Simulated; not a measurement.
**Geometry relaxation, with input and output: BaO2 (part 1 of 2)**

BaO2 (I4/mmm, 3 atoms in the cell), computed with DFT PBEsol, scalar-relativistic, plane waves, PAW, no spin polarisation.

The structure derives from an entry of the Crystallography Open Database. Figures and captions count atoms from 1; the log counts them from 0 in places.

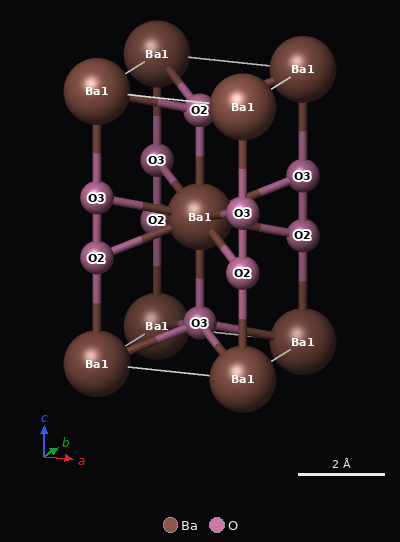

Fig. 1: The structure as given in the input (ball-and-stick view of the cell 2 times as large as that of the calculation, set on its symmetry axes, seen slightly off an axis; atoms are numbered from 1 in the order of the input). Near neighbours in the crystal (not all of them lie inside the picture): Ba has 10 O at 2.56 to 2.70 Å; O has 5 Ba at 2.56 to 2.70 Å and 1 O at 1.44 Å.

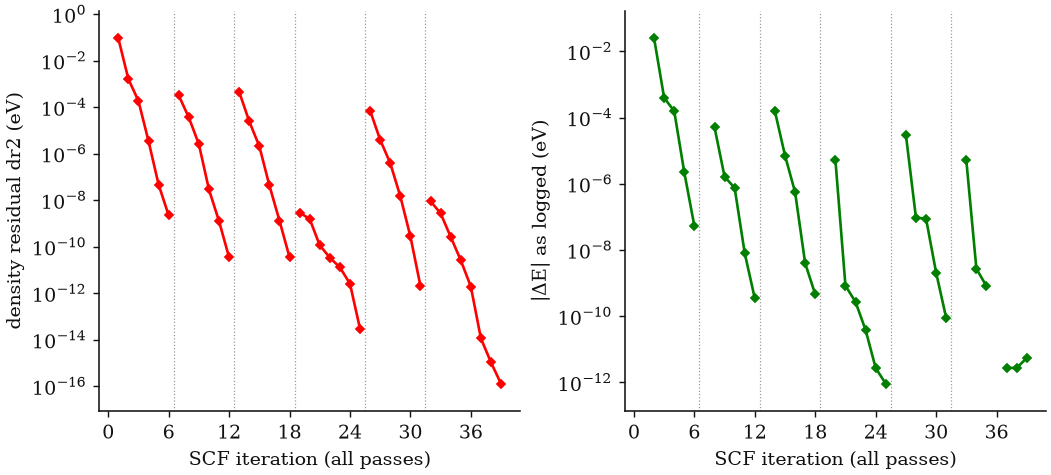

Fig. 2: Convergence of the self-consistent field: density residual dr2 and size of the energy change against the SCF iteration. The dotted lines part the SCF passes of the relaxation: geometry steps, rejected trials and re-solves on a re-selected basis. The 6 passes take 6 to 8 iterations each, 39 in all.

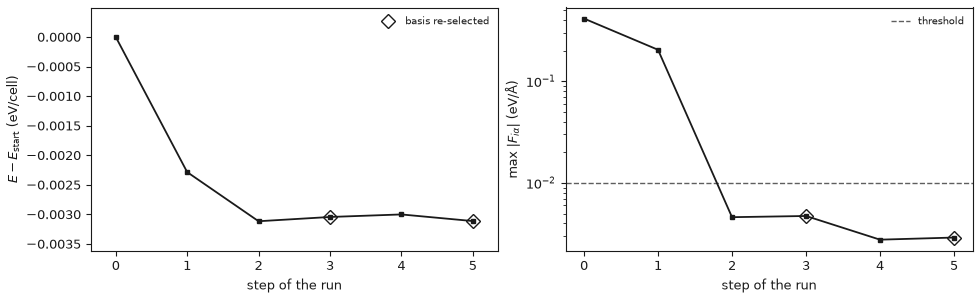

Fig. 3: Progress of the relaxation, step by step (the first geometry is step 0 here and step 1 in the log). The largest moves relative to the cell, 0.008 Å, are those of O2 and O3. Ba stays in place. Among the contacts that change: O2–O3 1.443 → 1.459 Å, Ba1–O2 2.558 → 2.549 Å. The space group stays I4/mmm (No. 139). After 3 geometry steps the energy has fallen by 3.0 meV per cell of the calculation. The largest force component goes from 0.41 to 0.0029 eV/Å. The pressure goes from 8.64 to 8.10 GPa. 1 further SCF at an unchanged geometry re-selected the plane-wave basis for the new cell. The energy change given includes the shifts at the re-selections in mid-walk, which come without any move. A last SCF at the same geometry on a re-selected plane-wave basis shifts the energy by −0.1 meV per cell of the calculation. (Atoms are counted from 1 in the order of the input.)

These pictures come from the run below.

## Input
```yaml
crystal:
  lattice:
    - [-1.8362929682, 1.8362929682, 3.2801357147]
    - [1.8362929682, -1.8362929682, 3.2801357147]
    - [1.8362929682, 1.8362929682, -3.2801357147]
  atoms:
    - { symbol: Ba, position: [0.0, 0.0, 0.0] }
    - { symbol: O, position: [0.389986137, 0.389986137, 0.0] }
    - { symbol: O, position: [0.610013863, 0.610013863, 0.0] }
basis:
  ecutwfc: 420
  ecutrho_ratio: 4
kpoints:
  mp_grid: { grid: [14, 14, 14] }
hamiltonian:
  xc: pbesol
scf:
  occupations: { method: gaussian, width: 0.05 }
output:
  forces: true
  stress: true
  eigenvalues: true
relax:
  f_tol: 0.01
  max_steps: 40
  cell: { stress_tol: 0.1, fix: [volume] }
```

Command:
```bash
dft run input.yaml --threads 1 --pin off --max-ram 2560MiB --backend cpu --events-out ev --progress --plain --runs-dir out
```

## What the program printed
```
Engine: dft, x86_64-unknown-linux-gnu
Pseudopotentials: kind: paw
Pseudopotential: Ba, paw, valence charge 10, recommended cutoff 420 eV (normal), Ba.paw
Pseudopotential: O, paw, valence charge 6, recommended cutoff 420 eV (normal), O.paw
Functional definition: PBEsol
  exchange = pbesol_x
  correlation = pbesol_c
Crystal: 3 atoms, lattice volume = 44.242 Å³
Basis set: ecut = 420 eV, 863 PW (Γ), exchange–correlation on 60×60×60 points (8 copies of the dense FFT grid, shifted against one another)
Bands: 15, of which v1, the nominal top of the filled ones, is band 11 counted from 1 (10 counted from 0)
Symmetry: 16 space group operations
Space group: I4/mmm (ITA 139), of the structure as read, at distance tolerance 3.5e-5 Å
k-points: 244 of 2744
Non-local potential: Ba, projectors of the file, l = 0: 3, l = 1: 2, l = 2: 2, l = 3: 2
Non-local potential: O, projectors of the file, l = 0: 2, l = 1: 2, l = 2: 1
PAW form: soft (Blöchl's): semilocal exchange-correlation on the pseudo side does not see the compensation charge
PAW frozen core: Ba, regenerated for the run's functional, and the local potential with it (the file was generated under x = pbe(κ = 0.804, μ = 0.2195149727645171), c = pbe(β = 0.06672455060314922))
PAW frozen core: O, regenerated for the run's functional, and the local potential with it (the file was generated under x = pbe(κ = 0.804, μ = 0.2195149727645171), c = pbe(β = 0.06672455060314922))
PAW one-centre angular grid: Ba, 194 points (default); XC on 64 Gauss nodes
PAW one-centre angular grid: O, 110 points (default); XC on 64 Gauss nodes
Initial density: superposition of atomic densities (neutral atoms: chi_scale 0, normalization atom), corrected by the library's trained network
Initial wavefunctions: pseudopotential atomic-orbital guess
Functional: x = pbesol(κ = 0.804, μ = 0.12345679012345678), c = pbesol(β = 0.046)
SCF iter   1: F=—  HF=-6985.064822 eV  |F-HF|=—  |Δ(HF+E_count)|=         —  Δρ=1.58e-2  dr2=9.25e-2  ethr=1.77e-3  ⟨swp⟩=8.0  Hψ=26621  notcnv=0
preconditioner: auto → none  [insulator: Δε(μ)=1.690 eV  Ē_g=15.890 eV  σ=0.050 eV  W_gap=1.00  n_scr=14 (ndim 8)  ℏωp=26.1 eV  f_vac=0.004  D(μ)=0.00/eV (n_scr^D=0)  ε∞_Penn≈3.7]
SCF iter   2: F=—  HF=-6985.039904 eV  |F-HF|=—  |Δ(HF+E_count)|=   2.49e-2  Δρ=2.45e-3  dr2=1.63e-3  ethr=4.20e-4  ⟨swp⟩=2.7  Hψ=8015  notcnv=0
SCF iter   3: F=—  HF=-6985.040298 eV  |F-HF|=—  |Δ(HF+E_count)|=   3.94e-4  Δρ=1.04e-3  dr2=1.85e-4  ethr=7.40e-6  ⟨swp⟩=2.4  Hψ=6068  notcnv=0
SCF iter   4: F=—  HF=-6985.040454 eV  |F-HF|=—  |Δ(HF+E_count)|=   1.56e-4  Δρ=1.12e-4  dr2=3.52e-6  ethr=8.39e-7  ⟨swp⟩=2.7  Hψ=6415  notcnv=0
SCF iter   5: F=—  HF=-6985.040452 eV  |F-HF|=—  |Δ(HF+E_count)|=   2.21e-6  Δρ=1.37e-5  dr2=4.71e-8  ethr=1.60e-8  ⟨swp⟩=2.1  Hψ=5821  notcnv=0
SCF iter   6: F=-6985.040452 eV  HF=-6985.040452 eV  |F-HF|=4.47e-9  |Δ(HF+E_count)|=   5.31e-8  Δρ=3.54e-6  dr2=2.22e-9  ethr=2.14e-10  ⟨swp⟩=3.4  Hψ=16825  notcnv=0
the search or the solves at the SCF's close seem to have found levels that the self-consistency loop had missed (the run counts 2). By its estimate they hold under 1e-12 electrons; where the run keeps them, the occupations were computed again with them
SCF 1 converged in 6 iterations: F = -6985.040452 eV  dr2 = 2.22e-9
  greatest PAW one-centre occupation: 0.954 electrons in one spin orbital (limit 2), on the Ba atom at site 0 (counted from 0), in its partial waves of l = 0
relax step   1: F+E_penalty+E_count = -6985.04045191 eV  Δ(F+E_penalty+E_count) = +0.000e0 eV  max|allowed force component| = 4.143e-1 eV/Å  Δτ_max = 0.0000 Å  P = +8.638 GPa  Ω = 44.242 Å³  fix = [volume]  reactions: volume +8.638 GPa  (6 SCF iters, dr2 threshold 1.00e-7 eV, accepted)
Initial density: handed on by an earlier stage of this run
Initial wavefunctions: those handed on with the density
iter 1 solved again at ethr=1.46e-6 eV; its pass at ethr=3.10e-3 eV (dr2=3.21e-4 eV) is discarded
SCF iter   1: F=—  HF=-6985.042789 eV  |F-HF|=—  |Δ(HF+E_count)|=         —  Δρ=1.88e-3  dr2=3.19e-4  ethr=1.46e-6  ⟨swp⟩=1.8  Hψ=24474  notcnv=0
preconditioner: auto → none  [insulator: Δε(μ)=1.979 eV  Ē_g=15.969 eV  σ=0.050 eV  W_gap=1.00  n_scr=14 (ndim 8)  ℏωp=26.2 eV  f_vac=0.000  D(μ)=0.00/eV (n_scr^D=0)  ε∞_Penn≈3.7]
SCF iter   2: F=—  HF=-6985.042738 eV  |F-HF|=—  |Δ(HF+E_count)|=   5.10e-5  Δρ=8.03e-4  dr2=3.62e-5  ethr=1.45e-6  ⟨swp⟩=2.0  Hψ=4679  notcnv=0
SCF iter   3: F=—  HF=-6985.042736 eV  |F-HF|=—  |Δ(HF+E_count)|=   1.63e-6  Δρ=2.15e-4  dr2=2.55e-6  ethr=1.65e-7  ⟨swp⟩=1.5  Hψ=3818  notcnv=0
iter 4 did not close the SCF: its close was put off for the readings that it lacked (scf_convergence_deferred on its scf_iter line)
SCF iter   4: F=-6985.042737 eV  HF=-6985.042737 eV  |F-HF|=2.74e-9  |Δ(HF+E_count)|=   7.49e-7  Δρ=1.80e-5  dr2=2.88e-8  ethr=1.16e-8  ⟨swp⟩=2.7  Hψ=5764  notcnv=0
iter 5 did not close the SCF: its close was put off for the readings that it lacked (scf_convergence_deferred on its scf_iter line)
SCF iter   5: F=-6985.042737 eV  HF=-6985.042737 eV  |F-HF|=1.33e-10  |Δ(HF+E_count)|=   7.97e-9  Δρ=3.19e-6  dr2=1.26e-9  ethr=1.31e-10  ⟨swp⟩=2.1  Hψ=5097  notcnv=0
SCF iter   6: F=-6985.042737 eV  HF=-6985.042737 eV  |F-HF|=1.09e-11  |Δ(HF+E_count)|=  3.45e-10  Δρ=4.29e-7  dr2=3.48e-11  ethr=5.71e-12  ⟨swp⟩=1.3  Hψ=11305  notcnv=0
SCF 2 converged in 6 iterations: F = -6985.042737 eV  dr2 = 3.48e-11
relax step   2: F+E_penalty+E_count = -6985.04273680 eV  Δ(F+E_penalty+E_count) = -2.285e-3 eV  max|allowed force component| = 2.042e-1 eV/Å  Δτ_max = 0.0042 Å  P = +8.362 GPa  Ω = 44.242 Å³  energy of the carried Pulay correction = +4.450e-15 eV  fix = [volume]  reactions: volume +8.362 GPa  (6 SCF iters, dr2 threshold 3.00e-7 eV, accepted)
iter 1 solved again at ethr=2.08e-6 eV; its pass at ethr=3.10e-3 eV (dr2=4.58e-4 eV) is discarded
SCF iter   1: F=—  HF=-6985.043727 eV  |F-HF|=—  |Δ(HF+E_count)|=         —  Δρ=1.49e-3  dr2=4.58e-4  ethr=2.08e-6  ⟨swp⟩=2.2  Hψ=26056  notcnv=0
preconditioner: auto → none  [insulator: Δε(μ)=2.016 eV  Ē_g=15.935 eV  σ=0.050 eV  W_gap=1.00  n_scr=14 (ndim 8)  ℏωp=26.2 eV  f_vac=0.000  D(μ)=0.00/eV (n_scr^D=0)  ε∞_Penn≈3.7]
SCF iter   2: F=—  HF=-6985.043574 eV  |F-HF|=—  |Δ(HF+E_count)|=   1.53e-4  Δρ=5.78e-4  dr2=2.46e-5  ethr=2.08e-6  ⟨swp⟩=2.0  Hψ=5188  notcnv=0
SCF iter   3: F=—  HF=-6985.043567 eV  |F-HF|=—  |Δ(HF+E_count)|=   7.10e-6  Δρ=2.00e-4  dr2=2.11e-6  ethr=1.12e-7  ⟨swp⟩=2.1  Hψ=6109  notcnv=0
iter 4 did not close the SCF: its close was put off for the readings that it lacked (scf_convergence_deferred on its scf_iter line)
SCF iter   4: F=-6985.043568 eV  HF=-6985.043568 eV  |F-HF|=2.54e-8  |Δ(HF+E_count)|=   5.55e-7  Δρ=1.61e-5  dr2=4.32e-8  ethr=9.61e-9  ⟨swp⟩=2.0  Hψ=6145  notcnv=0
iter 5 did not close the SCF: its close was put off for the readings that it lacked (scf_convergence_deferred on its scf_iter line)
SCF iter   5: F=-6985.043568 eV  HF=-6985.043568 eV  |F-HF|=1.61e-10  |Δ(HF+E_count)|=   3.98e-9  Δρ=3.32e-6  dr2=1.32e-9  ethr=1.96e-10  ⟨swp⟩=2.0  Hψ=5228  notcnv=0
SCF iter   6: F=-6985.043568 eV  HF=-6985.043568 eV  |F-HF|=1.00e-11  |Δ(HF+E_count)|=  4.56e-10  Δρ=6.08e-7  dr2=3.54e-11  ethr=6.00e-12  ⟨swp⟩=1.5  Hψ=10749  notcnv=0
SCF 3 converged in 6 iterations: F = -6985.043568 eV  dr2 = 3.54e-11
  greatest PAW one-centre occupation: 0.955 electrons in one spin orbital (limit 2), on the Ba atom at site 0 (counted from 0), in its partial waves of l = 0
relax step   3: F+E_penalty+E_count = -6985.04356783 eV  Δ(F+E_penalty+E_count) = -8.310e-4 eV  max|allowed force component| = 4.602e-3 eV/Å  Δτ_max = 0.0028 Å  P = +8.112 GPa  Ω = 44.242 Å³  energy of the carried Pulay correction = +9.450e-15 eV  fix = [volume]  reactions: volume +8.112 GPa  (6 SCF iters, dr2 threshold 3.00e-7 eV, accepted)
Initial wavefunctions: pseudopotential atomic-orbital guess (no wavefunctions were taken with the density)
iter 1 solved again at ethr=7.18e-7 eV; its pass at ethr=3.10e-3 eV (dr2=1.58e-4 eV) is discarded
```

Timing: the PBEsol fixed-volume relaxation behind this (3 atoms in its input) took 2.2 min of wall time on one thread of Intel Xeon at 2.5 GHz (Skylake/Cascade Lake), with a peak memory of 0.49 GiB. The host was shared, and the program was a development build.
